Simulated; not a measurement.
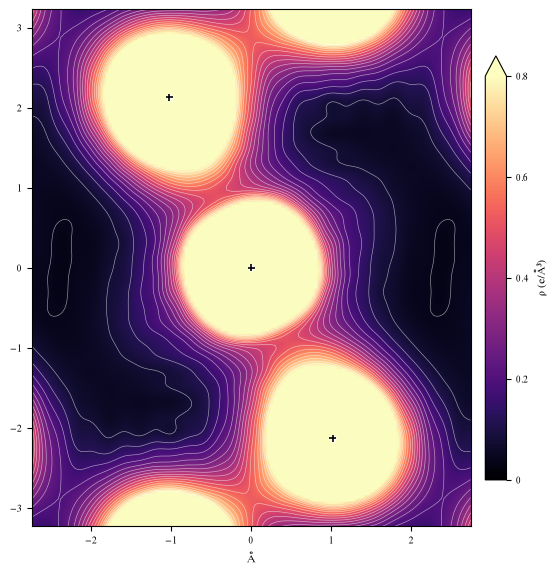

The valence pseudo-density on a plane through atoms (crosses mark nuclei in the plane).

Computed with DFT, HSE06, plane waves, PAW.

Candidates:
A. CsCaF3, a = 4.52 Å, b = 4.52 Å, c = 4.52 Å, α = 90.00°, β = 90.00°, γ = 90.00°. Space group Pm-3m; a structure from a database of computed crystals, not necessarily the ambient phase; started from the database structure prototype, which need not be the ambient phase.
B. FeSe2, a = 4.78 Å, b = 5.76 Å, c = 3.58 Å, α = 90.00°, β = 90.00°, γ = 90.00°. Space group Pnnm; a structure from a database of computed crystals, not necessarily the ambient phase; started from the database structure prototype, which need not be the ambient phase; not relaxed (largest force 0.8 eV/Å); computed without spin polarisation.

> Which system is this?

Candidate B: FeSe2 on the (001) plane of the conventional cell, which holds Fe and Se. Fe–Se (2.36 Å): the density is about 0.55 e/Å³ at the midpoint, with its minimum of 0.5 e/Å³ about 1.0 Å from Fe.

Cost: of two timed runs behind this (HSE06 single point; inputs of 5 to 6 atoms), the shorter took 77 s of wall time and the longer 1.9 min, on one NVIDIA H100 GPU, with 2 threads of AMD EPYC 7R13 (Zen 3). The hosts were shared, and the program was a development build.
